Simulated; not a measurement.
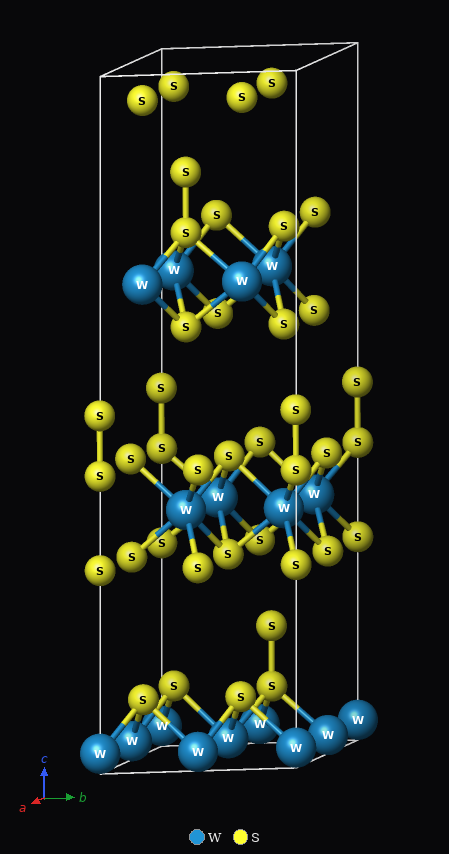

Ball-and-stick drawing of the structure, looking slightly off an axis. The lines enclose the drawn cell (a repeat of the simulation cell); boundary atoms appear with their images.

Treated as bonds: S–S up to 2.44 Å, S–W up to 3.04 Å (cut-off distances).

The composition is W4S9.

### To which atoms is each W bonded?

Each W has six S in a trigonal prismatic arrangement. Some metal-metal contacts may not be counted.

### Describe the connectivity.

The contacts within bonding distance build W4S9 layers parallel to (001).

It goes back to a structure listed in the Materials Project, repeated into a supercell with a point defect put in. Later steps of the study changed the cell or its atoms. The atoms were relaxed in a fixed cell with the program, DFT PBE, scalar-relativistic, plane waves, PAW.

The PBE relaxation behind this (13 atoms in its input) needed 3.3 min of wall time on 4 threads of Arm Neoverse V1, with a peak memory of 0.8 GiB. The host was shared, and the program was a development build.
